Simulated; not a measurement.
# Energy of ZrZnN$_{2}$ along a strain of the cell

System: ZrZnN$_{2}$ (P3m1, 4 atoms in the cell).
Method: DFT LDA, scalar-relativistic, plane waves, PAW, no spin polarisation.

The 5 runs differ only in the geometry, by a strain of the cell at fixed fractional positions. Against run 3, the strain is εxx = η and εyy = η. The structure derives from a Materials Project entry.

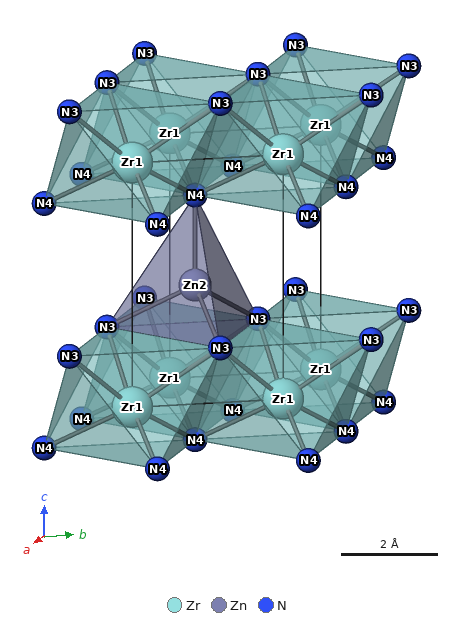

Figure 1. The structure of run 3 (polyhedral view of the cell of the calculation, seen slightly off an axis; polyhedra are completed across the faces of the cell; atoms are numbered from 1 in the order of the input).

### Input of run 3
```yaml
crystal:
  lattice:
    - [3.2812552765, 0.0, 0.0]
    - [-1.6406276382, 2.8416504257, 0.0]
    - [0.0, 0.0, 5.2030392793]
  atoms:
    - { symbol: Zr, position: [1.0, 0.0, 0.00213068] }
    - { symbol: Zn, position: [0.6666666667, 0.3333333333, 0.45002818] }
    - { symbol: "N", position: [0.3333333333, 0.6666666667, 0.26048738] }
    - { symbol: "N", position: [0.6666666667, 0.3333333333, 0.81732377] }
basis:
  ecutwfc: 420
kpoints:
  mp_grid: { grid: [9, 9, 6] }
hamiltonian:
  xc: lda
scf:
  occupations: { method: gaussian, width: 0.05 }
output:
  forces: true
  stress: true
  eigenvalues: true
```

Run 4 differs from it as follows:
```diff
-    - [3.2812552765, 0.0, 0.0]
-    - [-1.6406276382, 2.8416504257, 0.0]
+    - [3.3304741056, 0.0, 0.0]
+    - [-1.6652370528, 2.8842751821, 0.0]
```

### Results, with one run withheld

```csv
run,strain parameter η (%),"free energy per atom, from the lowest run given (meV)",pressure (GPa),gap on the mesh (eV)
1,−3.0000,12.96,7.96,2.07
2,−1.5000,0.00,0.48,2.11
3,0.0000,6.80,−5.95,2.13
4,1.5000,?,?,?
5,3.0000,71.11,−16.13,2.05
```

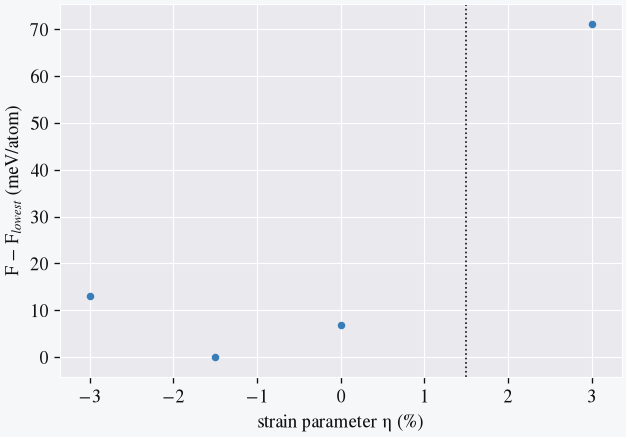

Figure 2. Free energy per atom of the runs given; the dotted line marks run 4.

What should run 4 give?

A quadratic polynomial in the coordinate, fitted to the 4 runs given, misses them by at most 0.62 meV per atom. With x = η + 0.3750, it reads F = 3.2353 + 6.7749 x + 3.9583 x² (meV per atom). At run 4 it gives 29.85 meV per atom, and the run itself gives 31.19. The fit has its minimum at η = −1.2308 %. The gap on the mesh lies between 2.05 eV (run 5) and 2.13 eV (run 3); run 4 has 2.11 eV. These are gaps of this functional on this mesh, which can miss the band edges; they aren't the measured gap.

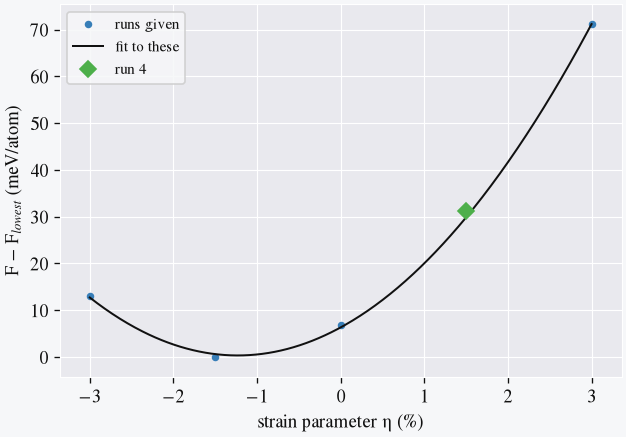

Figure 3. The fit and the withheld run.

### Output, shortened to warnings, some set-up lines, iterations and results (run 4)
```
Basis set: ecut = 420 eV, 977 PW (Γ)
Symmetry: 6 space group operations
k-points: 62 of 486 (time reversal used)
Initial density: superposition of atomic densities (neutral atoms: chi_scale 0, normalization atom), corrected by the library's trained network
[...]
SCF iter   1: F=—  HF=-8075.563811 eV  |F-HF|=—  |Δ(HF+E_count)|=         —  Δρ=1.11e-2  dr2=6.25e-2  ethr=1.77e-3  ⟨swp⟩=5.9  Hψ=6219  notcnv=0
SCF iter   2: F=—  HF=-8075.548978 eV  |F-HF|=—  |Δ(HF+E_count)|=   1.48e-2  Δρ=3.95e-3  dr2=6.69e-3  ethr=1.84e-4  ⟨swp⟩=2.5  Hψ=2512  notcnv=0
SCF iter   3: F=—  HF=-8075.547410 eV  |F-HF|=—  |Δ(HF+E_count)|=   1.57e-3  Δρ=2.08e-3  dr2=1.81e-3  ethr=1.97e-5  ⟨swp⟩=2.2  Hψ=1551  notcnv=0
SCF iter   4: F=—  HF=-8075.546882 eV  |F-HF|=—  |Δ(HF+E_count)|=   5.28e-4  Δρ=5.04e-4  dr2=8.22e-5  ethr=5.31e-6  ⟨swp⟩=2.0  Hψ=1980  notcnv=0
SCF iter   5: F=—  HF=-8075.546837 eV  |F-HF|=—  |Δ(HF+E_count)|=   4.48e-5  Δρ=2.18e-4  dr2=1.79e-5  ethr=2.42e-7  ⟨swp⟩=2.0  Hψ=1995  notcnv=0
SCF iter   6: F=—  HF=-8075.546834 eV  |F-HF|=—  |Δ(HF+E_count)|=   3.67e-6  Δρ=5.36e-5  dr2=1.83e-6  ethr=5.27e-8  ⟨swp⟩=2.2  Hψ=1977  notcnv=0
SCF iter   7: F=—  HF=-8075.546834 eV  |F-HF|=—  |Δ(HF+E_count)|=   1.08e-7  Δρ=2.83e-5  dr2=3.96e-7  ethr=5.39e-9  ⟨swp⟩=2.0  Hψ=1760  notcnv=0
SCF iter   8: F=-8075.546834 eV  HF=-8075.546834 eV  |F-HF|=5.50e-9  |Δ(HF+E_count)|=   6.20e-8  Δρ=7.28e-6  dr2=2.07e-8  ethr=2.94e-10  ⟨swp⟩=4.3  Hψ=4511  notcnv=0
SCF 1 converged in 8 iterations: F = -8075.546834 eV  dr2 = 2.07e-8
SCF converged after 8 iterations
Free energy (F): -8075.546834 eV
Harris-Foulkes:  -8075.546834 eV  (|F-HF|=5.50e-9)
Internal energy: -8075.546834 eV  (E = F + TS)
E sigma→0 (E₀):  -8075.546834 eV
Fermi energy:    12.125394 eV
--- Per-component energies (eV) ---
  E_band       = -21.373882
  E_kinetic    = 723.993278
  E_local      = -2595.624299  (includes V_loc(G=0)·N_el)
  E_nonlocal   = 792.043102
  E_hartree    = 987.754850
  E_xc         = -415.484476
  E_vxc        = -396.856674  (∫ρ·V_xc dr)
  E_paw        = -4840.389524  (= ΣΔE_a)
  E_vpaw       = -520.434793  (= ΣTr[D̂ρ^β])
  E_aug_tail   = -0.000166  (compensation charges beyond the density's cutoff)
  E_ewald      = -2729.927228
  E_core_change = 2.087630  (= ΣΔE_core)
  E_smearing   = -0.000000  (= −TS)
  E_closure    = 0.000000  (closes the sum)
  Σ components = -8075.546834   (vs F -8075.546834, Δ=0.00e0)
--- Forces (eV/Å), atoms counted from 1 ---
  atom   1  Zr     0.00000000     0.00000000     0.03687608
  atom   2  Zn    -0.00000000     0.00000000    -0.24076445
  atom   3  N      0.00000000    -0.00000000    -0.12579545
  atom   4  N      0.00000000     0.00000000     0.32974658
  max |Σ_I F_I| component: 6.28e-5 eV/Å
--- Stress (GPa, compression-positive) ---
      -14.091093       0.000000       0.000000
        0.000000     -14.091093      -0.000000
       -0.000000      -0.000000      -6.170352
  P = ⅓ Tr σ = -11.4508 GPa (-114.508 kbar)
```

Run times: 5 timed runs behind this (LDA single point; inputs of 4 atoms) took 2 to 2.2 s of wall time each (median 2.1 s), on one thread (processor not recorded). The program was a development build.
